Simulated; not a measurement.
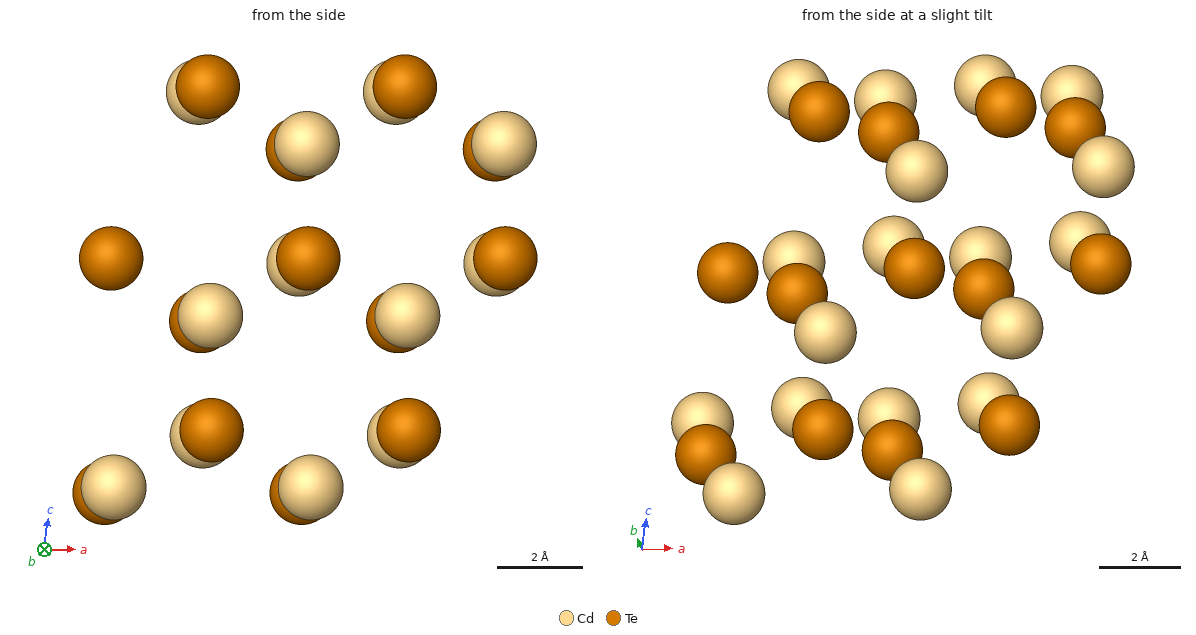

A spheres-only picture of a periodic slab, seen from the side and from the side at a slight tilt. The surface normal points up in side views; the vacuum is left out. 2×1 cells are drawn in the plane, with atoms at the edges repeated.

The cell holds 6 Cd, 6 Te.

### What do the upper and lower surfaces expose?

The top face ends in Cd and Te, the bottom face in Cd and Te. The two faces are alike.

### What is the thickness of the slab?

About 10 Å from the lowest to the highest atom.

### What is the order of the atomic planes, starting from the top?

Six planes: CdTe / CdTe / CdTe / CdTe / CdTe / CdTe.

Its origin is a structure listed in the Materials Project. The crystal was then opened or pressed together across a cut. A calculation with the program used it as input.

At this level of theory the run's own cell isn't at rest (forces up to 1.0 eV/Å), so its distances can differ from those at equilibrium, the more so the softer the solid.

Timing: the PBE single point behind this (12 atoms in its input) needed 94 s of wall time on 2 threads of Intel Xeon Platinum 8375C (Ice Lake), with a peak memory of 2 GiB. The host was shared, and the program was a development build.
